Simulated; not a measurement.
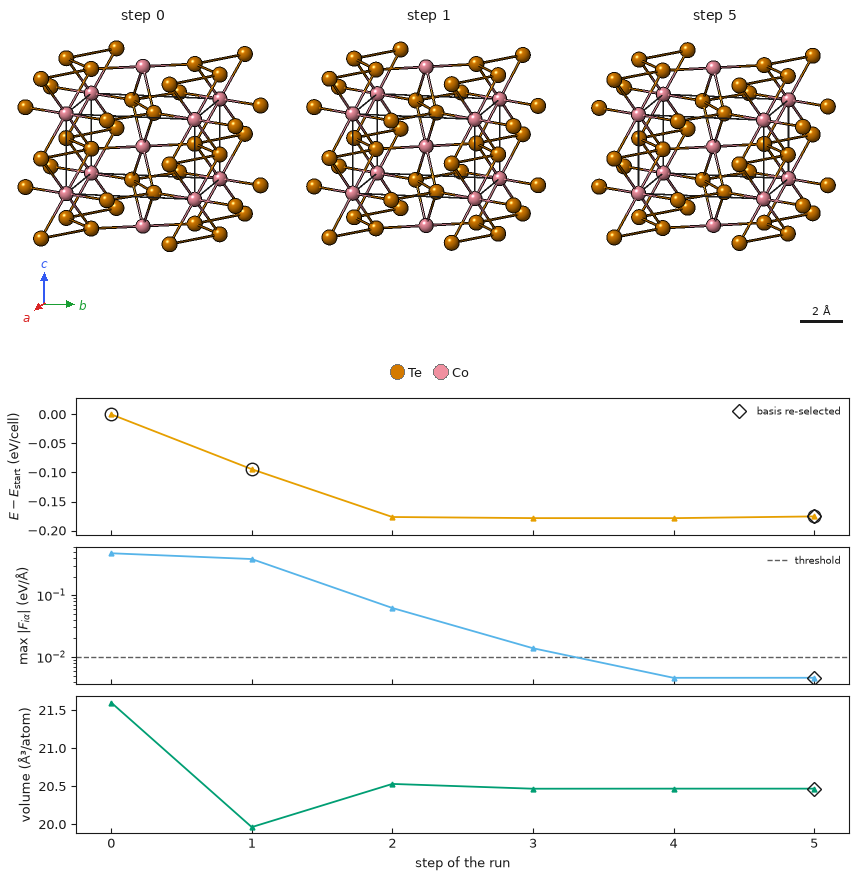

Frames of a relaxation of solid CoTe$_{2}$ (set up in Pnnm), marked on the history of the run. Style: ball-and-stick. Shown: the cell of the calculation, slightly off an axis.

The run lets cell and atoms move.

These are results of Kohn-Sham DFT of a periodic cell, LDA, built-in PAW, not measurements.

Input
```yaml
crystal:
  lattice:
    - [5.301, 0.0, 0.0]
    - [0.0, 6.298, 0.0]
    - [0.0, 0.0, 3.882]
  atoms:
    - { symbol: Te, position: [0.72, 0.14, 0.5] }
    - { symbol: Te, position: [0.78, 0.64, 0.0] }
    - { symbol: Te, position: [0.28, 0.86, 0.5] }
    - { symbol: Te, position: [0.22, 0.36, 0.0] }
    - { symbol: Co, position: [0.5, 0.5, 0.5], spin: 2.0 }
    - { symbol: Co, position: [0.0, 0.0, 0.0], spin: 2.0 }
hamiltonian:
  xc: lda
  pseudopotentials: { kind: paw }
magnetization:
  spin_polarized: true
kpoints:
  mp_grid: { grid: [5, 4, 7] }
scf:
  occupations: { method: fermi_dirac, width: 0.05 }
output:
  forces: true
  stress: true
relax:
  f_tol: 0.01
  max_steps: 40
  cell: { stress_tol: 0.05 }
```

Launched with:
```bash
dft run input.yaml --threads 2 --pin off --max-ram 5632MiB --backend cpu --events-out ev --progress --plain --runs-dir out
```

Q: Describe the path.

A: Over 4 accepted moves (5 points after the start) the energy falls by 0.176 eV per cell of the calculation. The largest force component goes from 0.48 to 0.0046 eV/Å. Pressure: −5.30 GPa at the start and −0.02 GPa at the end. At 1 point the geometry stayed and the basis and grid were re-selected for the new cell (energy shift of 3.0 meV per cell of the calculation at most each time). The largest moves relative to the cell, 0.053 Å, are those of Te atoms. Co stays in place. The volume changes by −5.2 %, with a 5.301 → 5.227 Å (−1.4 %), b 6.298 → 6.134 Å (−2.6 %), c 3.882 → 3.831 Å (−1.3 %). Some distances before and after: Te–Te 3.453 → 3.303 Å, Co–Te 2.598 → 2.529 Å, Co–Te 2.550 → 2.515 Å, Te–Te 2.924 → 2.955 Å. Bond angles that change, for instance: Te–Te–Co 99.9° → 97.0°. The space group stays Pnnm (No. 58). The program noted that the starting moments weren't kept. Cost: 81 s on 2 threads of Intel(R) Xeon(R) 6975P-C (Granite Rapids) (shared host), peak memory 0.77 GiB. From step 0 to 1: Te atoms move most (0.09 Å), volume −7.6 %, energy −94.4 meV per cell of the calculation. From step 1 to 5: Te atoms move most (0.04 Å), volume +2.5 %, energy −81.3 meV per cell of the calculation.

| step | E − E(0), meV/atom | largest force component, eV/Å | pressure, GPa | volume, Å³/atom | note |
| --- | --- | --- | --- | --- | --- |
| 0 | 0.00 | 0.4770 | -5.30 | 21.601 |  |
| 1 | -15.73 | 0.3845 | 3.32 | 19.963 |  |
| 2 | -29.44 | 0.0620 | -0.38 | 20.531 |  |
| 3 | -29.76 | 0.0138 | 0.00 | 20.468 |  |
| 4 | -29.77 | 0.0046 | 0.00 | 20.469 |  |
| 5 | -29.27 | 0.0046 | -0.02 | 20.469 | same geometry, new basis |

Limits of the set-up: only the magnetic order of this start and cell was tried (total moment 0.0 μB per cell).
